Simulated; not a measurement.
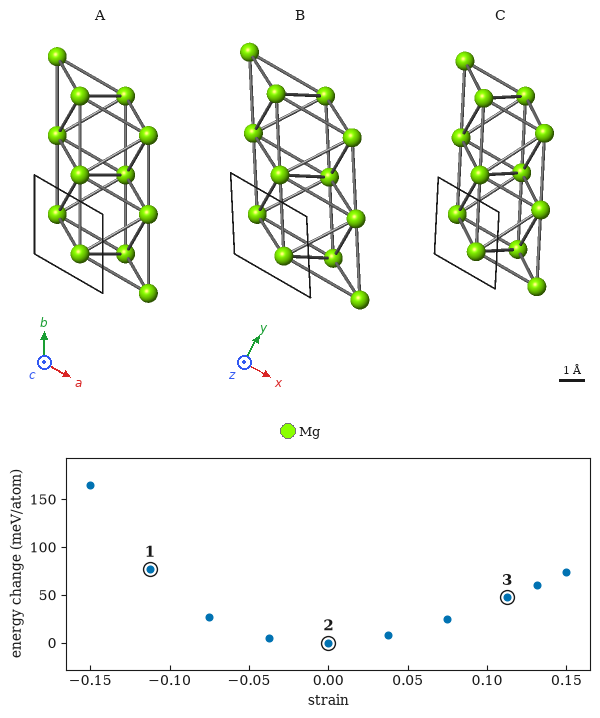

Crystalline Mg (P6_3/mmc): the cell is strained along x alone, with the atoms kept at their fractional coordinates. x, y and z are the Cartesian axes of the input. The frames are shuffled; the numbered points of the plot belong to them. A ball-and-stick model of the cell of the calculation, repeated 2 × 3 × 1 with one cell outlined, seen along the c axis.

Method: DFT PBE, scalar-relativistic, plane waves, PAW. (plane-wave cutoff 420 eV; k-point mesh 18 × 18 × 10; occupations gaussian; smearing width 0.15 eV; no spin polarisation). Energies (free energies at the smearing named) are counted from the cell as listed in its source, which wasn't relaxed.

Q: Which frame belongs to which numbered point?

A: Point 1 is frame C (the strain −0.1125, 76.8 meV/atom); 2 is frame A (the strain 0.00, 0.0 meV/atom); 3 is frame B (the strain 0.1125, 47.3 meV/atom). Of the computed points the lowest is at the strain 0.00, 0.0 meV/atom. The end points stand at 165.2 meV/atom (−0.15) and 74.0 meV/atom (0.15). The distortion takes the space group from P6_3/mmc to Cmcm. At the strain −0.15 the cell of the drawing goes a 3.209 → 2.728 Å, b 3.209 → 3.096 Å, γ 120.0° → 116.1°.

Run times: 10 of the runs behind this (PBE single point; inputs of 2 atoms) took 5.1 to 12 s of wall time each (median 8.9 s), on one thread of Arm Neoverse V1 or virtual AMD Turin (Zen 5). Launch command: `dft run input.yaml --threads 1 --pin off --max-ram 2560MiB --backend cpu --events-out ev --progress --plain --runs-dir out`. The hosts were shared, so the times are rough. The program was a development build.
